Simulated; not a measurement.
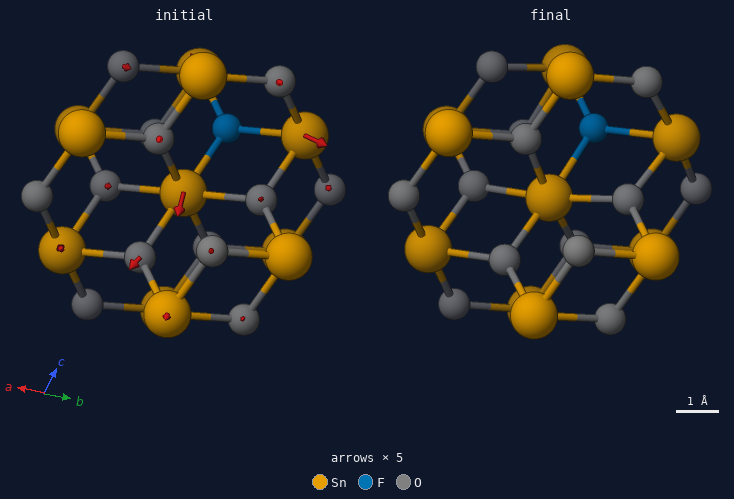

The structure of a defect cell of composition Sn16O31F before (left) and after (right) a relaxation, at one scale. The red arrows give the displacements, magnified 5 times.

Style: ball-and-stick. Shown: the atoms within 4.2 Å of the atom that moves most (axes of the cell of the calculation (origin shifted)), from a free direction.

Case: F on a O site (f), charge +0, atoms relaxed at the host's cell.

Method: DFT PBE, scalar-relativistic, plane waves, PAW. (plane-wave cutoff 420 eV; k-point mesh 2 × 2 × 2; occupations gaussian; smearing width 0.01 eV; mesh shifted by (0.5, 0.5, 0.5); collinear spin; atoms relaxed in a fixed cell; force threshold 0.025 eV/Å; at most 45 steps)

Summarise the run.

Answer. The energy falls by 0.754 eV per cell of the calculation in 3 accepted moves (4 points after the start). Largest force component: 2.6 eV/Å at the start, 0.017 eV/Å at the end. 1 step only repeated the SCF at the same geometry. The largest moves, 0.15 Å, are those of Sn atoms. By element the largest moves are Sn 0.15 Å, O 0.09 Å, F 0.01 Å. The cell doesn't change. Some distances before and after: F–Sn 2.089 → 2.239 Å, F–Sn 2.093 → 2.220 Å, O–Sn 2.089 → 2.036 Å, O–Sn 2.089 → 2.061 Å. Bond angles that change, for instance: Sn–O–Sn 101.6° → 110.8°, O–Sn–O 180.0° → 171.3°, O–Sn–O 101.6° → 108.0°. The run took 11 min on 4 threads of Arm Neoverse N1, with other jobs on the host, peak memory 3.3 GiB.
